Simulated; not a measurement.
# BaFeO$_{3}$: what the fields show

```
Fe O Ba
1.0
     4.05982    0.00000    0.00000
     0.00000    4.05982    0.00000
     0.00000    0.00000    4.05982
Fe O Ba
1 3 1
Direct
  0.50000 0.50000 0.50000
  0.50000 0.50000 0.00000
  0.00000 0.50000 0.50000
  0.50000 0.00000 0.50000
  0.00000 0.00000 0.00000
```

Space group Pm-3m; computed pressure about −14 GPa in this cell; computed without spin polarisation.

Level of theory: DFT, PAW plane waves, PBE.

In a PAW calculation such maps are meaningful between the atoms, not at the nuclei.

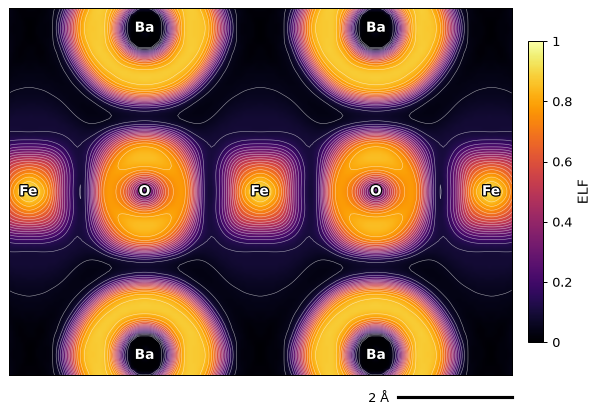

Figure 1. Electron localisation function on the (011̄) plane of the conventional cell.

**Read the bonding off the picture.**

- The section cuts through Fe, O and Ba sites.
- Fe–O (2.03 Å): the ELF peaks at about 0.80 in the valence shell of O, 0.6 Å from its nucleus, and is about 0.20 at the midpoint (no shared electron pair shows on this line).
- Ba–O (2.87 Å): the ELF is about 0.10 at the midpoint (no shared electron pair shows on this line).
- The features right at Fe and Ba lie inside the PAW spheres, where the map follows smoothed inner orbitals and isn't to be read closely.

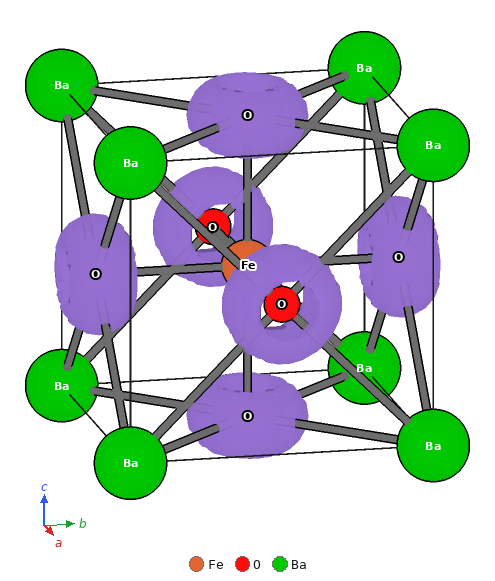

Figure 2. Isosurface of the electron localisation function at 0.8 (purple), seen slightly off an axis. Core shells are left out. Sticks mark near contacts.

**What do the ELF domains correspond to?**

At this value the surface marks out three regions wrapped around O (the valence shell of each), counted in one cell of 5 atoms. Regions shared between cells count once.

**Does the calculation make it a metal, or give it a gap?**

It has no gap at the Fermi level in this calculation; for some compounds with open d or f shells that is a failure of the functional, or of the magnetic order tried, and not a property.

**Which way does charge flow, and how much by Bader's partition?**

Electrons move from Fe and Ba towards O. Bader charges: Fe +1.53, O −1.04 and Ba +1.58 e.

Run time: the run behind this (5 atoms in its input) took 36 s of wall time on one thread (processor not recorded). The program was a development build.
